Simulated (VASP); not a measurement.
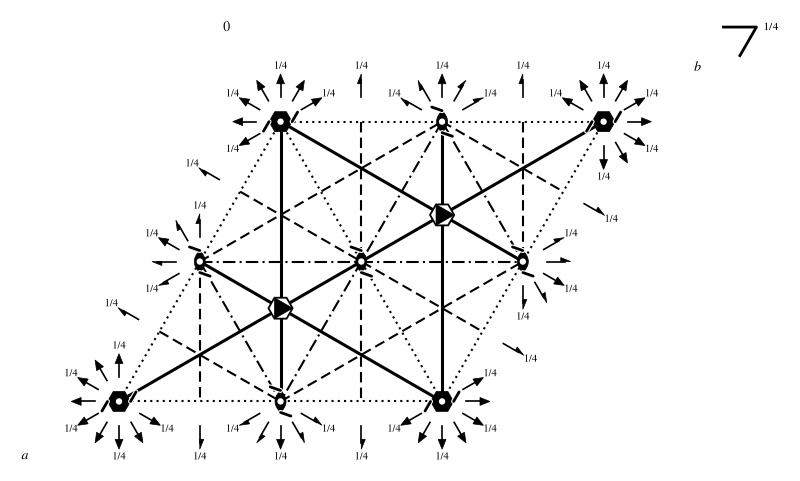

Symmetry elements of a space group, projected down c, computed from the operations of a computed or model structure of composition SrMg2.

Symbols follow the International Tables: origin at the upper left, the third axis towards the viewer; heavy, dashed, dotted, dash-dotted and dash-dot-dot lines are mirror, in-plane glide, out-of-plane glide, diagonal (n; with arrows d) and double (e) glide planes seen edge on; arrows at the rim are 2 (full head) and 2₁ (half head) axes in the plane; the corner sign is a plane parallel to the page; fractions are heights. Handed screw axes carry their printed symbol instead of tails.

Question: Give the Hermann–Mauguin symbol and number.

Answer: P6_3/mmc (No. 194); primitive hexagonal, point group 6/mmm, 24 general positions a cell.

Question: List the elements shown.

Answer: −6 axes along c at (1/3, 2/3), (2/3, 1/3); 6₃ axes along c at (0, 0); 2₁ axes along c at (0, 1/2), (1/2, 0), (1/2, 1/2); inversion centres at (0, 0), (0, 1/2), (1/2, 0), (1/2, 1/2); mirror planes holding c and [1 2 0] or [2 1 0] or [−1 1 0]; in-plane glide planes holding c and [1 2 0] or [2 1 0] or [−1 1 0]; c glide planes normal to a*, at x = 0; n glide planes normal to a*, at x = 1/2; c glide planes normal to b*, at y = 0; n glide planes normal to b*, at y = 1/2; c glide planes holding c and [1 1 0]; diagonal glide planes holding c and [1 1 0]; a mirror plane normal to c at height 1/4; 2 axes along [1 1 0] at height 0; 2 axes along [1 2 0] at height 1/4; 2 axes along [2 1 0] at height 1/4; 2 axes along [−1 1 0] at height 1/4; 2 axes along a at height 0; 2 axes along b at height 0; 2₁ axes along [1 1 0] at height 0; 2₁ axes along [1 2 0] at height 1/4; 2₁ axes along [2 1 0] at height 1/4; 2₁ axes along [−1 1 0] at height 1/4; 2₁ axes along a at height 0; 2₁ axes along b at height 0. Heights repeat every half period; positions are (a, b) fractions, modulo 1.

Time and hardware: the optB86b-vdW cell relaxation behind this (6 atoms in its input) took 24 min on one MPI rank of Intel Xeon 6975P-C (Granite Rapids). The command was `mpirun -np 1 vasp_std > vasp.out`. The host was shared with other jobs, which can slow a run.
